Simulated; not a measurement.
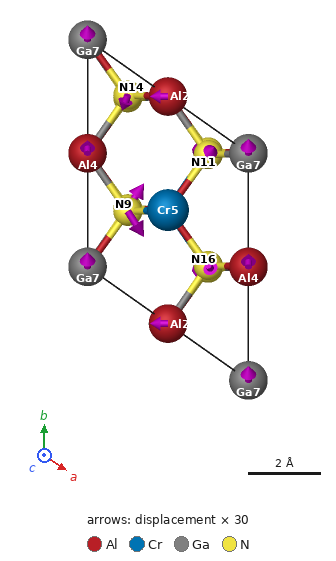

This is a relaxation of a defect cell of composition Al4CrGa3N8. The starting structure is drawn; purple arrows show the displacements, 30 times their true length.

A ball-and-stick model of the cell of the calculation, seen along the c axis.

Case: Cr on a Ga site (a), charge +0, atoms relaxed at the host's cell.

All numbers below come from an electronic-structure code, DFT PBE, scalar-relativistic, plane waves, PAW.

Input file:
```yaml
crystal:
  lattice:
    - [3.1682734759, 3.1682734759, -4.4631407588]
    - [-3.1682734759, 3.1682734759, 4.4631407588]
    - [3.1682734759, -3.1682734759, 4.4631407588]
  atoms:
    - { symbol: Al, position: [0.5, 0.5, 0.5] }
    - { symbol: Al, position: [0.5, 0.0, 0.0] }
    - { symbol: Al, position: [0.0, 0.0, 0.5] }
    - { symbol: Al, position: [0.0, 0.5, 0.0] }
    - { symbol: Cr, position: [0.5, 0.5, 0.0], spin: 3.0 }
    - { symbol: Ga, position: [0.5, 0.0, 0.5] }
    - { symbol: Ga, position: [0.0, 0.0, 0.0] }
    - { symbol: Ga, position: [0.0, 0.5, 0.5] }
    - { symbol: "N", position: [0.25, 0.3691374581, 0.6191374581] }
    - { symbol: "N", position: [0.25, 0.8691374581, 0.1191374581] }
    - { symbol: "N", position: [0.75, 0.8691374581, 0.6191374581] }
    - { symbol: "N", position: [0.75, 0.3691374581, 0.1191374581] }
    - { symbol: "N", position: [0.25, 0.3808625419, 0.1308625419] }
    - { symbol: "N", position: [0.25, 0.8808625419, 0.6308625419] }
    - { symbol: "N", position: [0.75, 0.8808625419, 0.1308625419] }
    - { symbol: "N", position: [0.75, 0.3808625419, 0.6308625419] }
  host:
    lattice:
      - [3.1682734759, 0.0, 0.0]
      - [0.0, 3.1682734759, 0.0]
      - [0.0, 0.0, 4.4631407588]
    atoms:
      - { symbol: Al, position: [0.5, 0.5, 0.5] }
      - { symbol: Ga, position: [0.0, 0.0, 0.0] }
      - { symbol: "N", position: [0.5, 0.0, 0.7382749162] }
      - { symbol: "N", position: [0.0, 0.5, 0.2617250838] }
basis:
  ecutwfc: 420
  xc_grid: 2
kpoints:
  mp_grid: { grid: [5, 5, 5], shift: [0.0, 0.0, 0.0] }
hamiltonian:
  xc: pbe
scf:
  occupations: { method: gaussian, width: 0.01 }
output:
  forces: true
  stress: false
  eigenvalues: true
  populations: true
  charged_corrections:
    defect_position: [0.5, 0.5, 0.0]
    epsilon: [[9.6244, 0.0, 0.0], [0.0, 9.6244, 0.0], [0.0, 0.0, 9.6691]]
magnetization:
  spin_polarized: true
relax:
  adjacent_minimum: "off"
  f_tol: 0.025
  max_steps: 45
```

Command:
```bash
dft run input.yaml --threads 4 --pin off --max-ram 8192MiB --backend cpu --events-out ev --progress --plain --runs-dir out
```

**Which element moves most?**

Nitrogen: up to 0.028 Å, against 0.019 Å for gallium.

**Describe the change and its energy.**

After 3 geometry steps the energy has fallen by 12.7 meV per cell of the calculation. The largest force component goes from 0.2 to 0.013 eV/Å. The largest moves, 0.028 Å, are those of N9, N12, N13 and N15. N9 goes along [3 −2 1]. Largest moves by element: N 0.028 Å, Ga 0.019 Å, Al 0.017 Å. Cr stays in place. The cell stays as it was. Near-neighbour distances that change, for instance: Ga7–N13 1.968 → 1.985 Å, Cr5–N12 1.968 → 1.962 Å.

Limits of the set-up: the periodic images lie only 6.3 Å apart, so the values are limited by the cell's size.

Cost: the PBE relaxation behind this (16 atoms in its input) needed 39 s of wall time on 4 threads of Intel Xeon 6975P-C (Granite Rapids), with a peak memory of 0.88 GiB. The machine was shared, and the program was a development build.
